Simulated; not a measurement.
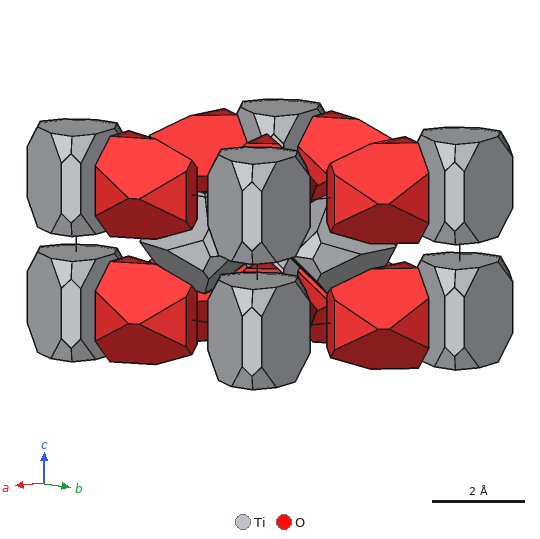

Computed Voronoi cells of the atoms in the unit cell of TiO (space group P-62m (No. 189), a = 4.876 Å, b = 4.876 Å, c = 2.810 Å, α = 90.00°, β = 90.00°, γ = 120.00°), coloured by the element inside, shrunk a little to part them. Source: coordinates from a relaxation at fixed volume with DFT r2SCAN, scalar-relativistic, plane waves, PAW.

| site | Wyckoff | x | y | z |
| --- | --- | --- | --- | --- |
| Ti1 | 2d | 0.6667 | 0.3333 | 0.5000 |
| Ti2 | 1a | 0.0000 | 0.0000 | 0.0000 |
| O | 3f | 0.6032 | 0.6032 | 0.0000 |

### Rank the elements by the mean volume of their Voronoi cells.

Ti: 10.2 Å³ per atom, 53 % of the volume; O: 9.1 Å³ per atom, 47 % of the volume. The partition uses no radii, so it reflects positions alone and not ionic sizes.

A run of the r2SCAN fixed-volume relaxation behind this (6 atoms in its input) took 2.1 min on one thread of Intel Xeon Platinum 8259CL (Skylake/Cascade Lake). The host was shared, and the program was a development build.
